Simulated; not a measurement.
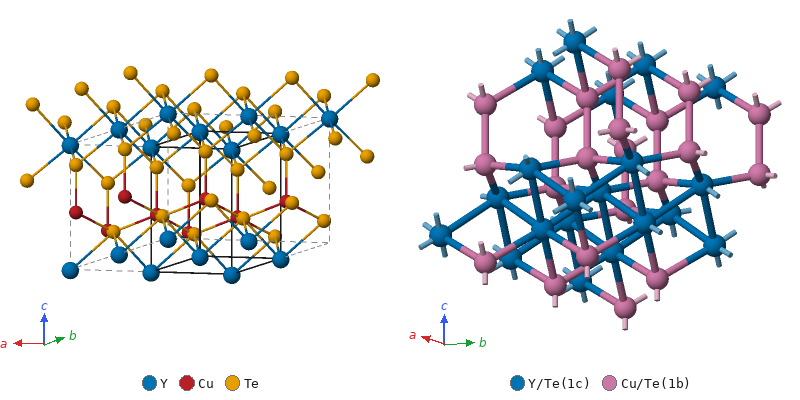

Left: the structure. Right: its underlying net. Nodes are coloured by topological kind. Edges to nodes outside the piece are drawn as stubs.

YCuTe₂ (space group P3m1, No. 156): the input geometry of an electronic-structure calculation (not necessarily at equilibrium).

Bonds are taken as Cu–Te below 2.9 Å and Te–Y below 3.5 Å. The graph is simplified in the usual way: terminal and isolated atoms are pruned, two-connected atoms become edges.

The result is a binodal (4,6)-connected, three-periodic net: Cu and Te(1b) are 4-connected nodes; Y and Te(1c) are 6-connected nodes, in the ratio 1:1. It is a single net, without interpenetration.

| node | links | point symbol | coordination sequence |
| --- | --- | --- | --- |
| Cu and Te(1b) | 4 | 4^3.6^3 | 4 15 31 53 79 117 160 206 |
| Y and Te(1c) | 6 | 4^9.6^6 | 6 15 30 53 84 117 156 206 |

Time and hardware: the PBE single point behind this (4 atoms in its input) needed 15 s (wall time) on one thread (processor not recorded). The program was a development build.
